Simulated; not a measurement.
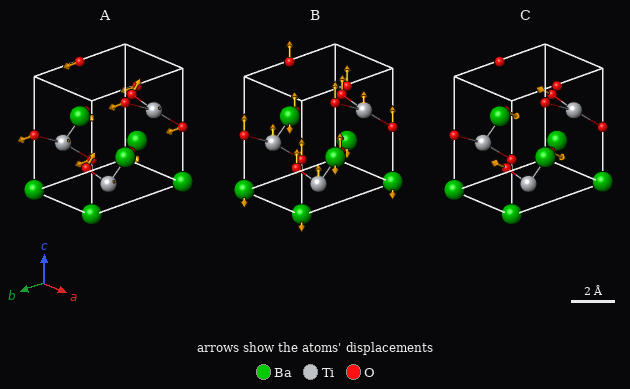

Modes of crystalline BaTiO₃, space group Amm2 (No. 38), at the zone centre. The orange arrows are the displacements of the atoms (eigenvector over the root of the mass), of arbitrary overall length and sign. Style: ball-and-stick. Shown: the conventional cell (2 times the calculation's cell), from a free direction. Lengths and directions refer to the drawn axes. Only the shorter bonds are drawn.

The calculation used DFT PBE, scalar-relativistic, plane waves, PAW.

Frequencies are those without the non-analytic (LO–TO) term.

### Give the symmetry species and the selection rules of each.

A is B₂, infrared- and Raman-active by symmetry (264 cm⁻¹). B is A₁, infrared- and Raman-active by symmetry (153 cm⁻¹). C is A₂, Raman-active by symmetry (287 cm⁻¹).

Run time: the PBE phonon run behind this took 4.1 min (wall time) on 4 threads of Arm Neoverse V1, with a peak memory of 2.3 GiB. The host was shared with other jobs. The program was a development build.
